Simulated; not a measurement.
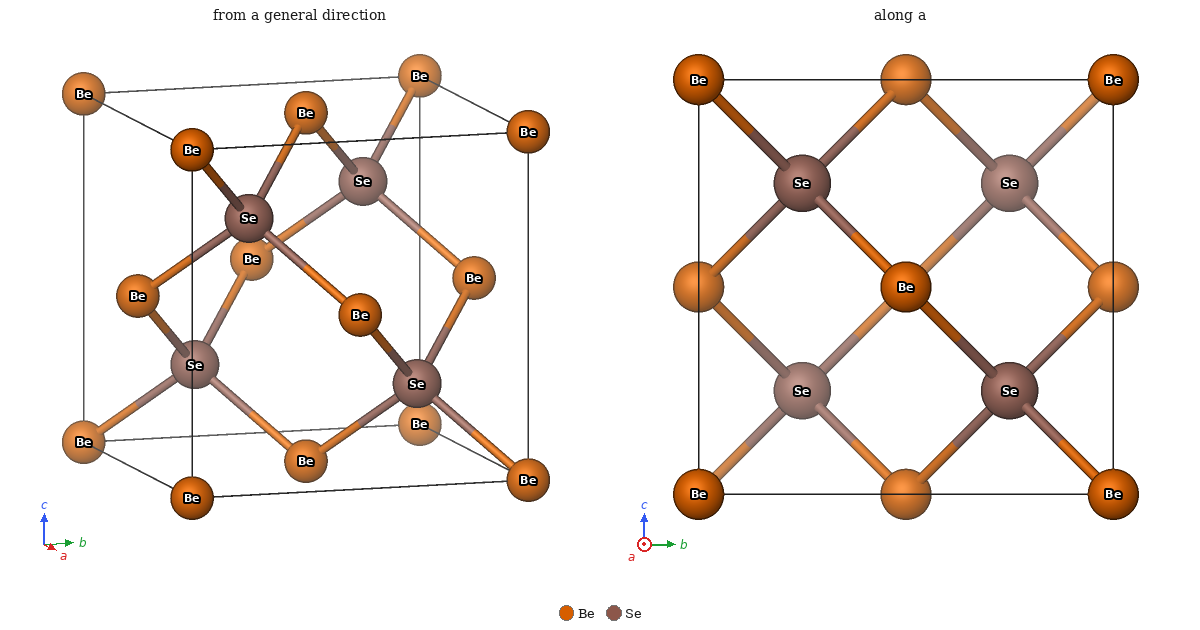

The figure gives a ball-and-stick picture of the atoms, viewed from a general direction and along the a axis. One conventional unit cell is framed, with atoms on its boundary repeated.

Cell dimensions are a = 5.07 Å, b = 5.07 Å, c = 5.07 Å, α = 90.00°, β = 90.00°, γ = 90.00°.

Question: What composition does the cell have?

Answer: BeSe. The cell holds 4 Be, 4 Se, counting shared atoms by their share.

Question: Which Bravais lattice does it have?

Answer: Face-centred cubic.

Question: Name the space group.

Answer: F-43m (No. 216), with Be on 4a and Se on 4c.

Question: Structure type?

Answer: Zinc blende (sphalerite type).

Question: What are the neighbours of Se?

Answer: Each Se has four Be in a tetrahedral arrangement at about 2.2 Å.

It derives from a structure based on an entry of the Crystallography Open Database. Earlier steps of the study may have refined or changed the cell and positions. A calculation with the program used it as input.

Cost: a run of the PBEsol single point behind this (2 atoms in its input) needed 0.37 s of wall time on 4 threads of Arm Neoverse V2. The host was shared with other jobs. The program was a development build.
